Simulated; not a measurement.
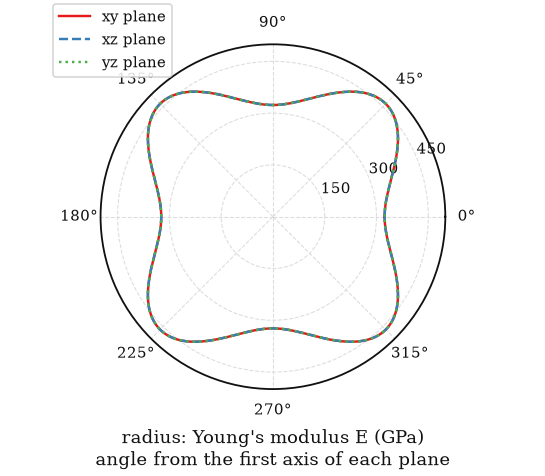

The plot gives the computed Young's modulus as a function of direction in the xy, xz and yz planes.

Calculation: all-electron LAPW DFT, no spin polarisation; elastic constants in Voigt order on the axes of the given cell. Level: PBE.

For which of these solids was it computed?
A. SiC, F-43m (No. 216), 10.3 Å³/atom
B. C, Fd-3m (No. 227), 5.7 Å³/atom
C. ZnS, F-43m (No. 216), 19.7 Å³/atom

A, SiC: E along x, y, z: 324, 324, 324 GPa. The others give: C, E along x, y, z: 1030, 1030, 1030 GPa; ZnS, E along x, y, z: 55.8, 55.8, 55.8 GPa.

For SiC, limits of the calculation: cell stressed by over 3 GPa.

Run times: 3 timed runs behind this (PBE elastic-constant) needed 23 to 60 s of wall time each, on one thread of various AMD EPYC and Arm Neoverse processors. Shared hosts; development build.
